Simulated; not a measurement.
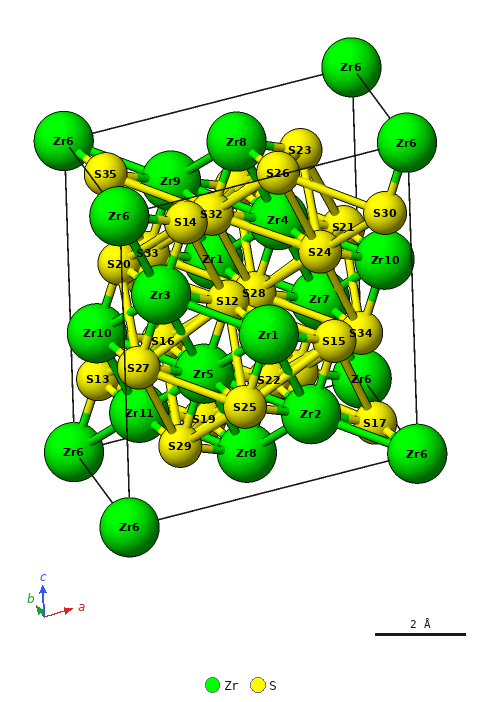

*The input geometry (ball-and-stick view of the cell of the calculation, seen slightly off an axis; atoms are numbered from 1 in the order of the input). An atom can appear more than once, as a periodic image.*

Near neighbours in the periodic cell (some may lie outside the picture): Zr has 6 S at 1.80 Å and 6 Zr at 2.58 to 2.60 Å; Zr has 6 S at 1.76 to 1.83 Å and 5 Zr at 2.56 to 2.60 Å; S has 9 S at 2.49 to 2.59 Å and 3 Zr at 1.80 to 1.83 Å; S has 9 S at 2.42 to 2.59 Å and 2 Zr at 1.76 Å.

Run report: Zr₁₁S₂₄, geometry relaxation (part 1 of 6)

Zr₁₁S₂₄ (defect cell, 35 atoms in the cell), computed with DFT, PBE, plane waves, PAW, no spin polarisation.

The structure derives from a Materials Project entry. Some settings of this run were made unusual or wrong on purpose. Figures and captions count atoms from 1; the log counts them from 0 in places.

### Input file
```yaml
crystal:
  lattice:
    - [-5.15929185, 0.0, -4.73053471]
    - [2.57964592, 4.46807781, -4.73053471]
    - [2.57964592, -4.46807781, -4.73053471]
  atoms:
    - { symbol: Zr, position: [0.4996089267, 1.00033154, 0.499988158] }
    - { symbol: Zr, position: [0.6671966865, 0.1677881133, 0.164035459] }
    - { symbol: Zr, position: [0.1636542455, 0.1680652647, 0.6672384609] }
    - { symbol: Zr, position: [0.6671714273, 0.6646624771, 0.6679335995] }
    - { symbol: Zr, position: [0.332921582, 0.3336793045, 0.3330695159] }
    - { symbol: Zr, position: [-0.0018095748, 0.0023892264, -0.0014955281] }
    - { symbol: Zr, position: [0.8327041972, 0.8335361071, 0.3332222343] }
    - { symbol: Zr, position: [0.5019568798, 0.4995208512, -0.0011858066] }
    - { symbol: Zr, position: [0.3325311695, 0.833510783, 0.8328978835] }
    - { symbol: Zr, position: [0.9982752238, 0.4991503135, 0.5020997576] }
    - { symbol: Zr, position: [0.1659629449, 0.6667843411, 0.1662601486] }
    - { symbol: S, position: [0.405351031, 0.2389440704, 0.5709323943] }
    - { symbol: S, position: [0.0713068781, 0.9046750446, 0.2388841549] }
    - { symbol: S, position: [0.2393193708, 0.0711021723, 0.9050525775] }
    - { symbol: S, position: [0.7381304176, 0.0713211964, 0.4058320268] }
    - { symbol: S, position: [0.2387809278, 0.5722227263, 0.4040211307] }
    - { symbol: S, position: [0.8996970835, 0.2346217036, 0.0655920716] }
    - { symbol: S, position: [0.570287589, 0.9065154098, 0.7386653808] }
    - { symbol: S, position: [0.403599515, 0.7399914128, 0.071643667] }
    - { symbol: S, position: [0.0658497434, 0.4005129725, 0.734087957] }
    - { symbol: S, position: [0.9048353054, 0.7404554781, 0.570629867] }
    - { symbol: S, position: [0.5704525283, 0.4055503141, 0.2399843685] }
    - { symbol: S, position: [0.7336695721, 0.5677997619, 0.9006100007] }
    - { symbol: S, position: [0.7652717972, 0.4327689322, 0.5989980346] }
    - { symbol: S, position: [0.4266094341, 0.0950668842, 0.2620547805] }
    - { symbol: S, position: [0.59860561, 0.2662101632, 0.9322865414] }
    - { symbol: S, position: [0.0953600786, 0.2616274318, 0.4259827844] }
    - { symbol: S, position: [0.5941277665, 0.7625595079, 0.4271486936] }
    - { symbol: S, position: [0.2601623259, 0.4282386928, 0.095220863] }
    - { symbol: S, position: [0.9321515212, 0.0980467548, 0.7649843283] }
    - { symbol: S, position: [0.760586801, 0.9265186799, 0.095763488] }
    - { symbol: S, position: [0.4259878916, 0.5960778678, 0.7611314974] }
    - { symbol: S, position: [0.2617371174, 0.9273947916, 0.594269725] }
    - { symbol: S, position: [0.9272778081, 0.5958307192, 0.2603036774] }
    - { symbol: S, position: [0.0948651447, 0.760584946, 0.9275756951] }
  host:
    lattice:
      - [3.6852084633, 0.0, 0.0]
      - [-1.8426042316, 3.1914841474, 0.0]
      - [0.0, 0.0, 6.757906724]
    atoms:
      - { symbol: Zr, position: [0.0, 0.0, 0.0] }
      - { symbol: S, position: [0.6666666667, 0.3333333333, 0.785683562] }
      - { symbol: S, position: [0.3333333333, 0.6666666667, 0.214316438] }
basis:
  ecutwfc: 420
  xc_grid: 2
kpoints:
  mp_grid: { grid: [2, 2, 2], shift: [0.5, 0.5, 0.5] }
hamiltonian:
  xc: pbe
scf:
  occupations: { method: gaussian, width: 0.01 }
  max_iter: 100
output:
  forces: true
  eigenvalues: true
relax:
  adjacent_minimum: "off"
  f_tol: 0.025
  max_steps: 45
```

Hardware: 4 threads of AMD EPYC (Zen 5), 32 GiB of memory available, shared host.

Run as:
```bash
dft run input.yaml --threads 4 --pin off --max-ram 10240MiB --backend cpu --events-out ev --progress --plain --runs-dir out
```

### The program's output
```
The last accepted step is kept in [file] (removed where the run ends without a failure and the disk answers)
Engine: dft, x86_64-unknown-linux-gnu
Pseudopotentials: kind: paw
Pseudopotential: Zr, paw, valence charge 12, recommended cutoff 420 eV (normal), Zr.paw
Pseudopotential: S, paw, valence charge 6, recommended cutoff 420 eV (normal), S.paw
Functional definition: PBE
  parameter kappa = 0.804
  parameter beta = 0.06672455060314922
  exchange = pbe_x(kappa = kappa, mu = beta*pi^2/3)
  correlation = pbe_c(beta = beta)
Crystal: 35 atoms, lattice volume = 327.147 Å³
Basis set: ecut = 420 eV, 6357 PW (Γ), exchange–correlation on 96×96×96 points (8 copies of the dense FFT grid, shifted against one another)
Bands: 173, of which v1, the nominal top of the filled ones, is band 138 counted from 1 (137 counted from 0)
Symmetry: 1 space group operations
Space group: P1 (ITA 1), of the structure as read, at distance tolerance 6.9e-5 Å
k-points: 4 of 8 (time reversal used)
Non-local potential: Zr, projectors of the file, l = 0: 3, l = 1: 2, l = 2: 2, l = 3: 2
Non-local potential: S, projectors of the file, l = 0: 2, l = 1: 2, l = 2: 2
PAW form: soft (Blöchl's): semilocal exchange-correlation on the pseudo side does not see the compensation charge
PAW one-centre angular grid: Zr, 590 points (default); XC on 64 Gauss nodes
PAW one-centre angular grid: S, 110 points (default); XC on 64 Gauss nodes
Initial density: superposition of atomic densities (neutral atoms: chi_scale 0, normalization atom), corrected by the library's trained network
Initial wavefunctions: pseudopotential atomic-orbital guess
Functional: x = pbe(κ = 0.804, μ = 0.2195149727645171), c = pbe(β = 0.06672455060314922)
SCF iter   1: F=—  HF=-67291.474945 eV  |F-HF|=—  |Δ(HF+E_count)|=         —  Δρ=1.03e-1  dr2=1.38e2  ethr=1.77e-3  ⟨swp⟩=8.8  Hψ=3952  notcnv=0  defer=51
preconditioner: auto → Resta (q_TF=auto, 2.652 Å⁻¹)  ε∞=5.0  [insulator: Δε(μ)=0.209 eV  Ē_g=16.366 eV  σ=0.010 eV  W_gap=1.00  n_scr=92 (ndim 8)  ℏωp=32.7 eV  f_vac=0.000  D(μ)=0.00/eV (n_scr^D=0)  ε∞_Penn≈5.0]
SCF iter   2: F=—  HF=-67267.044912 eV  |F-HF|=—  |Δ(HF+E_count)|=    2.44e1  Δρ=3.65e-2  dr2=1.67e1  ethr=1.77e-3  ⟨swp⟩=4.8  Hψ=1646  notcnv=0  defer=111
SCF iter   3: F=—  HF=-67263.949487 eV  |F-HF|=—  |Δ(HF+E_count)|=    3.10e0  Δρ=1.11e-2  dr2=2.92e-1  ethr=1.77e-3  ⟨swp⟩=5.2  Hψ=1624  notcnv=0  defer=107
SCF iter   4: F=—  HF=-67263.935611 eV  |F-HF|=—  |Δ(HF+E_count)|=   1.39e-2  Δρ=2.12e-3  dr2=1.79e-2  ethr=1.06e-4  ⟨swp⟩=2.0  Hψ=961  notcnv=0  defer=107
SCF iter   5: F=—  HF=-67263.936848 eV  |F-HF|=—  |Δ(HF+E_count)|=   1.24e-3  Δρ=8.17e-4  dr2=1.32e-3  ethr=6.48e-6  ⟨swp⟩=2.0  Hψ=1123  notcnv=0  defer=107
SCF iter   6: F=—  HF=-67263.935618 eV  |F-HF|=—  |Δ(HF+E_count)|=   1.23e-3  Δρ=2.32e-4  dr2=1.60e-4  ethr=4.79e-7  ⟨swp⟩=2.0  Hψ=1026  notcnv=0  defer=107
SCF iter   7: F=—  HF=-67263.935626 eV  |F-HF|=—  |Δ(HF+E_count)|=   8.39e-6  Δρ=6.92e-5  dr2=2.22e-5  ethr=5.80e-8  ⟨swp⟩=2.8  Hψ=1024  notcnv=0  defer=107
SCF iter   8: F=-67263.935625 eV  HF=-67263.935625 eV  |F-HF|=1.46e-8  |Δ(HF+E_count)|=   1.54e-6  Δρ=1.53e-5  dr2=5.88e-7  ethr=5.66e-9  ⟨swp⟩=17.0  Hψ=4100  notcnv=0
SCF 1 converged in 8 iterations: F = -67263.935625 eV  dr2 = 5.88e-7
  greatest PAW one-centre occupation: 1.002 electrons in one spin orbital (limit 2), on the Zr atom at site 0 (counted from 0), in its partial waves of l = 1
relax step   1: F+E_penalty+E_count = -67263.93562465 eV  Δ(F+E_penalty+E_count) = +0.000e0 eV  max|allowed force component| = 3.816e1 eV/Å  Δτ_max = 0.0000 Å  (8 SCF iters, dr2 threshold 1.56e-5 eV, accepted)
Initial density: handed on by an earlier stage of this run
Initial wavefunctions: those handed on with the density
iter 1 solved again at ethr=9.53e-4 eV; its pass at ethr=3.10e-3 eV (dr2=2.63e0 eV) is discarded
SCF iter   1: F=—  HF=-67411.034249 eV  |F-HF|=—  |Δ(HF+E_count)|=         —  Δρ=3.09e-2  dr2=2.66e0  ethr=9.53e-4  ⟨swp⟩=1.0  Hψ=3380  notcnv=0  defer=110
preconditioner: auto → Resta (q_TF=auto, 2.652 Å⁻¹)  ε∞=5.2  [insulator: Δε(μ)=0.123 eV  Ē_g=16.029 eV  σ=0.010 eV  W_gap=1.00  n_scr=92 (ndim 8)  ℏωp=32.7 eV  f_vac=0.000  D(μ)=0.00/eV (n_scr^D=0)  ε∞_Penn≈5.2]
SCF iter   2: F=—  HF=-67410.577326 eV  |F-HF|=—  |Δ(HF+E_count)|=   4.57e-1  Δρ=1.73e-2  dr2=7.56e-1  ethr=9.53e-4  ⟨swp⟩=2.0  Hψ=609  notcnv=0  defer=110
SCF iter   3: F=—  HF=-67410.447077 eV  |F-HF|=—  |Δ(HF+E_count)|=   1.30e-1  Δρ=1.81e-3  dr2=1.97e-2  ethr=2.74e-4  ⟨swp⟩=2.8  Hψ=981  notcnv=0  defer=110
SCF iter   4: F=—  HF=-67410.444886 eV  |F-HF|=—  |Δ(HF+E_count)|=   2.19e-3  Δρ=6.57e-4  dr2=2.64e-3  ethr=7.14e-6  ⟨swp⟩=2.8  Hψ=1110  notcnv=0  defer=110
SCF iter   5: F=—  HF=-67410.444447 eV  |F-HF|=—  |Δ(HF+E_count)|=   4.38e-4  Δρ=2.19e-4  dr2=2.52e-4  ethr=9.57e-7  ⟨swp⟩=2.0  Hψ=854  notcnv=0  defer=110
SCF iter   6: F=-67410.444390 eV  HF=-67410.444404 eV  |F-HF|=1.37e-5  |Δ(HF+E_count)|=   4.32e-5  Δρ=5.23e-5  dr2=1.73e-5  ethr=3.62e-8  ⟨swp⟩=13.0  Hψ=3807  notcnv=0
SCF 2 converged in 6 iterations: F = -67410.444390 eV  dr2 = 1.73e-5
  greatest PAW one-centre occupation: 0.998 electrons in one spin orbital (limit 2), on the Zr atom at site 8 (counted from 0), in its partial waves of l = 0
relax step   2: F+E_penalty+E_count = -67410.44439040 eV  Δ(F+E_penalty+E_count) = -1.465e2 eV  max|allowed force component| = 2.783e1 eV/Å  Δτ_max = 0.1950 Å  (6 SCF iters, dr2 threshold 1.00e-4 eV, accepted)
[... from here on the SCF iterations and repeated set-up lines of each step are left out, up to the last step ...]
SCF 3 converged in 6 iterations: F = -67508.429760 eV  dr2 = 1.41e-7
relax step   3: F+E_penalty+E_count = -67508.42975984 eV  Δ(F+E_penalty+E_count) = -9.799e1 eV  max|allowed force component| = 1.719e1 eV/Å  Δτ_max = 0.1979 Å  (6 SCF iters, dr2 threshold 1.00e-4 eV, accepted)
SCF 4 converged in 5 iterations: F = -67555.555661 eV  dr2 = 3.06e-5
relax step   4: F+E_penalty+E_count = -67555.55566092 eV  Δ(F+E_penalty+E_count) = -4.713e1 eV  max|allowed force component| = 5.860e0 eV/Å  Δτ_max = 0.1975 Å  (5 SCF iters, dr2 threshold 1.00e-4 eV, accepted)
SCF 5 converged in 6 iterations: F = -67561.718389 eV  dr2 = 3.32e-7
relax step   5: F+E_penalty+E_count = -67561.71838908 eV  Δ(F+E_penalty+E_count) = -6.163e0 eV  max|allowed force component| = 1.672e0 eV/Å  Δτ_max = 0.1039 Å  (6 SCF iters, dr2 threshold 1.00e-4 eV, accepted)
SCF 6 converged in 6 iterations: F = -67561.740897 eV  dr2 = 2.23e-7
relax step   6: F+E_penalty+E_count = -67561.74089745 eV  Δ(F+E_penalty+E_count) = -2.251e-2 eV  max|allowed force component| = 1.063e0 eV/Å  Δτ_max = 0.2000 Å  (6 SCF iters, dr2 threshold 1.00e-4 eV, accepted)
SCF 7 converged in 6 iterations: F = -67562.352707 eV  dr2 = 9.22e-8
relax step   7: F+E_penalty+E_count = -67562.35270734 eV  Δ(F+E_penalty+E_count) = -6.118e-1 eV  max|allowed force component| = 1.600e-1 eV/Å  Δτ_max = 0.1045 Å  (6 SCF iters, dr2 threshold 9.20e-5 eV, accepted)
SCF 8 converged in 7 iterations: F = -67562.397962 eV  dr2 = 1.17e-7
relax step   8: F+E_penalty+E_count = -67562.39796217 eV  Δ(F+E_penalty+E_count) = -4.525e-2 eV  max|allowed force component| = 2.861e-1 eV/Å  Δτ_max = 0.1070 Å  (7 SCF iters, dr2 threshold 1.60e-6 eV, accepted)
SCF 9 converged in 6 iterations: F = -67562.376208 eV  dr2 = 8.93e-8
relax step   9: F+E_penalty+E_count = -67562.37620762 eV  Δ(F+E_penalty+E_count) = +2.175e-2 eV  max|allowed force component| = 1.087e0 eV/Å  Δτ_max = 0.1667 Å  (6 SCF iters, dr2 threshold 5.12e-6 eV, rejected (line search))
SCF 10 converged in 6 iterations: F = -67562.497170 eV  dr2 = 5.91e-8
relax step  10: F+E_penalty+E_count = -67562.49717049 eV  Δ(F+E_penalty+E_count) = -9.921e-2 eV  max|allowed force component| = 3.624e-1 eV/Å  Δτ_max = 0.0758 Å  (6 SCF iters, accepted)
SCF 11 converged in 6 iterations: F = -67562.595790 eV  dr2 = 3.49e-8
relax step  11: F+E_penalty+E_count = -67562.59579001 eV  Δ(F+E_penalty+E_count) = -9.862e-2 eV  max|allowed force component| = 4.421e-1 eV/Å  Δτ_max = 0.0966 Å  (6 SCF iters, dr2 threshold 1.00e-4 eV, accepted)
SCF 12 converged in 6 iterations: F = -67562.616206 eV  dr2 = 2.03e-7
relax step  12: F+E_penalty+E_count = -67562.61620612 eV  Δ(F+E_penalty+E_count) = -2.042e-2 eV  max|allowed force component| = 9.678e-1 eV/Å  Δτ_max = 0.1500 Å  (6 SCF iters, dr2 threshold 1.00e-4 eV, accepted)
SCF 13 converged in 6 iterations: F = -67562.770063 eV  dr2 = 1.96e-7
relax step  13: F+E_penalty+E_count = -67562.77006301 eV  Δ(F+E_penalty+E_count) = -1.539e-1 eV  max|allowed force component| = 1.718e0 eV/Å  Δτ_max = 0.2000 Å  (6 SCF iters, dr2 threshold 1.00e-4 eV, accepted)
SCF 14 converged in 6 iterations: F = -67563.348807 eV  dr2 = 1.65e-8
relax step  14: F+E_penalty+E_count = -67563.34880702 eV  Δ(F+E_penalty+E_count) = -5.787e-1 eV  max|allowed force component| = 8.959e-1 eV/Å  Δτ_max = 0.2000 Å  (6 SCF iters, dr2 threshold 1.00e-4 eV, accepted)
SCF 15 converged in 6 iterations: F = -67563.578320 eV  dr2 = 1.62e-8
relax step  15: F+E_penalty+E_count = -67563.57832033 eV  Δ(F+E_penalty+E_count) = -2.295e-1 eV  max|allowed force component| = 6.709e-1 eV/Å  Δτ_max = 0.2000 Å  (6 SCF iters, dr2 threshold 1.00e-4 eV, accepted)
SCF 16 converged in 6 iterations: F = -67563.552609 eV  dr2 = 1.17e-7
relax step  16: F+E_penalty+E_count = -67563.55260930 eV  Δ(F+E_penalty+E_count) = +2.571e-2 eV  max|allowed force component| = 8.459e-1 eV/Å  Δτ_max = 0.1950 Å  (6 SCF iters, dr2 threshold 1.00e-4 eV, rejected (line search))
SCF 17 converged in 6 iterations: F = -67563.671623 eV  dr2 = 4.08e-8
relax step  17: F+E_penalty+E_count = -67563.67162267 eV  Δ(F+E_penalty+E_count) = -9.330e-2 eV  max|allowed force component| = 4.822e-1 eV/Å  Δτ_max = 0.0975 Å  (6 SCF iters, accepted)
SCF 18 converged in 5 iterations: F = -67563.721371 eV  dr2 = 1.75e-6
relax step  18: F+E_penalty+E_count = -67563.72137088 eV  Δ(F+E_penalty+E_count) = -4.975e-2 eV  max|allowed force component| = 2.508e-1 eV/Å  Δτ_max = 0.1000 Å  (5 SCF iters, dr2 threshold 1.00e-4 eV, accepted)
SCF 19 converged in 6 iterations: F = -67563.778324 eV  dr2 = 3.57e-8
relax step  19: F+E_penalty+E_count = -67563.77832442 eV  Δ(F+E_penalty+E_count) = -5.695e-2 eV  max|allowed force component| = 3.381e-1 eV/Å  Δτ_max = 0.1464 Å  (6 SCF iters, dr2 threshold 1.70e-5 eV, accepted)
SCF 20 converged in 6 iterations: F = -67563.811541 eV  dr2 = 4.56e-8
relax step  20: F+E_penalty+E_count = -67563.81154132 eV  Δ(F+E_penalty+E_count) = -3.322e-2 eV  max|allowed force component| = 8.386e-1 eV/Å  Δτ_max = 0.1466 Å  (6 SCF iters, dr2 threshold 3.09e-5 eV, accepted)
SCF 21 converged in 5 iterations: F = -67563.908081 eV  dr2 = 1.05e-5
relax step  21: F+E_penalty+E_count = -67563.90808067 eV  Δ(F+E_penalty+E_count) = -9.654e-2 eV  max|allowed force component| = 6.939e-1 eV/Å  Δτ_max = 0.1106 Å  (5 SCF iters, dr2 threshold 1.00e-4 eV, accepted)
SCF 22 converged in 5 iterations: F = -67564.104873 eV  dr2 = 1.49e-5
relax step  22: F+E_penalty+E_count = -67564.10487312 eV  Δ(F+E_penalty+E_count) = -1.968e-1 eV  max|allowed force component| = 4.768e-1 eV/Å  Δτ_max = 0.1969 Å  (5 SCF iters, dr2 threshold 1.00e-4 eV, accepted)
SCF 23 converged in 6 iterations: F = -67564.225863 eV  dr2 = 3.26e-6
relax step  23: F+E_penalty+E_count = -67564.22586341 eV  Δ(F+E_penalty+E_count) = -1.210e-1 eV  max|allowed force component| = 5.348e-1 eV/Å  Δτ_max = 0.2000 Å  (6 SCF iters, dr2 threshold 1.00e-4 eV, accepted)
SCF 24 converged in 5 iterations: F = -67564.299163 eV  dr2 = 3.85e-6
relax step  24: F+E_penalty+E_count = -67564.29916269 eV  Δ(F+E_penalty+E_count) = -7.330e-2 eV  max|allowed force component| = 2.784e-1 eV/Å  Δτ_max = 0.0395 Å  (5 SCF iters, dr2 threshold 1.00e-4 eV, accepted)
SCF 25 converged in 6 iterations: F = -67564.243573 eV  dr2 = 2.70e-7
relax step  25: F+E_penalty+E_count = -67564.24357341 eV  Δ(F+E_penalty+E_count) = +5.559e-2 eV  max|allowed force component| = 5.917e-1 eV/Å  Δτ_max = 0.1312 Å  (6 SCF iters, dr2 threshold 2.10e-5 eV, rejected (line search))
SCF 26 converged in 7 iterations: F = -67564.344541 eV  dr2 = 7.47e-9
relax step  26: F+E_penalty+E_count = -67564.34454055 eV  Δ(F+E_penalty+E_count) = -4.538e-2 eV  max|allowed force component| = 2.386e-1 eV/Å  Δτ_max = 0.0644 Å  (7 SCF iters, accepted)
SCF 27 converged in 6 iterations: F = -67564.352324 eV  dr2 = 4.43e-8
relax step  27: F+E_penalty+E_count = -67564.35232447 eV  Δ(F+E_penalty+E_count) = -7.784e-3 eV  max|allowed force component| = 3.862e-1 eV/Å  Δτ_max = 0.1000 Å  (6 SCF iters, dr2 threshold 1.54e-5 eV, accepted)
SCF 28 converged in 6 iterations: F = -67564.378135 eV  dr2 = 1.90e-9
relax step  28: F+E_penalty+E_count = -67564.37813461 eV  Δ(F+E_penalty+E_count) = -2.581e-2 eV  max|allowed force component| = 1.665e-1 eV/Å  Δτ_max = 0.0242 Å  (6 SCF iters, dr2 threshold 1.00e-4 eV, accepted)
SCF 29 converged in 6 iterations: F = -67564.343946 eV  dr2 = 5.55e-8
relax step  29: F+E_penalty+E_count = -67564.34394635 eV  Δ(F+E_penalty+E_count) = +3.419e-2 eV  max|allowed force component| = 3.991e-1 eV/Å  Δτ_max = 0.1304 Å  (6 SCF iters, dr2 threshold 5.15e-6 eV, rejected (line search))
SCF 30 converged in 6 iterations: F = -67564.391126 eV  dr2 = 3.14e-8
relax step  30: F+E_penalty+E_count = -67564.39112570 eV  Δ(F+E_penalty+E_count) = -1.299e-2 eV  max|allowed force component| = 1.416e-1 eV/Å  Δτ_max = 0.0432 Å  (6 SCF iters, accepted)
SCF 31 converged in 6 iterations: F = -67564.366591 eV  dr2 = 5.40e-8
relax step  31: F+E_penalty+E_count = -67564.36659057 eV  Δ(F+E_penalty+E_count) = +2.454e-2 eV  max|allowed force component| = 4.953e-1 eV/Å  Δτ_max = 0.0871 Å  (6 SCF iters, dr2 threshold 3.73e-6 eV, rejected (line search))
SCF 32 converged in 6 iterations: F = -67564.399843 eV  dr2 = 2.34e-8
relax step  32: F+E_penalty+E_count = -67564.39984275 eV  Δ(F+E_penalty+E_count) = -8.717e-3 eV  max|allowed force component| = 7.403e-2 eV/Å  Δτ_max = 0.0316 Å  (6 SCF iters, accepted)
SCF 33 converged in 6 iterations: F = -67564.402977 eV  dr2 = 6.60e-9
relax step  33: F+E_penalty+E_count = -67564.40297673 eV  Δ(F+E_penalty+E_count) = -3.134e-3 eV  max|allowed force component| = 7.621e-2 eV/Å  Δτ_max = 0.0324 Å  (6 SCF iters, dr2 threshold 1.50e-6 eV, accepted)
SCF 34 converged in 6 iterations: F = -67564.404449 eV  dr2 = 8.89e-11
relax step  34: F+E_penalty+E_count = -67564.40444946 eV  Δ(F+E_penalty+E_count) = -1.473e-3 eV  max|allowed force component| = 5.156e-2 eV/Å  Δτ_max = 0.0041 Å  (6 SCF iters, dr2 threshold 1.59e-6 eV, accepted)
SCF 35 converged in 6 iterations: F = -67564.402961 eV  dr2 = 3.27e-8
relax step  35: F+E_penalty+E_count = -67564.40296083 eV  Δ(F+E_penalty+E_count) = +1.489e-3 eV  max|allowed force component| = 1.680e-1 eV/Å  Δτ_max = 0.0734 Å  (6 SCF iters, dr2 threshold 1.22e-6 eV, rejected (line search))
SCF 36 converged in 6 iterations: F = -67564.408629 eV  dr2 = 7.60e-9
relax step  36: F+E_penalty+E_count = -67564.40862893 eV  Δ(F+E_penalty+E_count) = -4.179e-3 eV  max|allowed force component| = 6.827e-2 eV/Å  Δτ_max = 0.0357 Å  (6 SCF iters, accepted)
SCF 37 converged in 6 iterations: F = -67564.409308 eV  dr2 = 1.65e-8
relax step  37: F+E_penalty+E_count = -67564.40930829 eV  Δ(F+E_penalty+E_count) = -6.794e-4 eV  max|allowed force component| = 1.169e-1 eV/Å  Δτ_max = 0.0546 Å  (6 SCF iters, dr2 threshold 2.13e-6 eV, accepted)
SCF 38 converged in 6 iterations: F = -67564.411803 eV  dr2 = 1.18e-9
relax step  38: F+E_penalty+E_count = -67564.41180260 eV  Δ(F+E_penalty+E_count) = -2.494e-3 eV  max|allowed force component| = 3.828e-2 eV/Å  Δτ_max = 0.0138 Å  (6 SCF iters, dr2 threshold 1.37e-5 eV, accepted)
SCF 39 converged in 6 iterations: F = -67564.411386 eV  dr2 = 1.37e-8
relax step  39: F+E_penalty+E_count = -67564.41138556 eV  Δ(F+E_penalty+E_count) = +4.170e-4 eV  max|allowed force component| = 6.629e-2 eV/Å  Δτ_max = 0.0533 Å  (6 SCF iters, rejected (line search))
SCF 40 converged in 6 iterations: F = -67564.412735 eV  dr2 = 2.33e-9
relax step  40: F+E_penalty+E_count = -67564.41273521 eV  Δ(F+E_penalty+E_count) = -9.326e-4 eV  max|allowed force component| = 6.691e-2 eV/Å  Δτ_max = 0.0263 Å  (6 SCF iters, accepted)
SCF 41 converged in 6 iterations: F = -67564.409262 eV  dr2 = 4.66e-9
```

The run behind this (35 atoms in its input) needed 2 min on 4 threads of AMD EPYC 9R45 (Zen 5). The machine was shared, so the time is rough. The program was a development build.
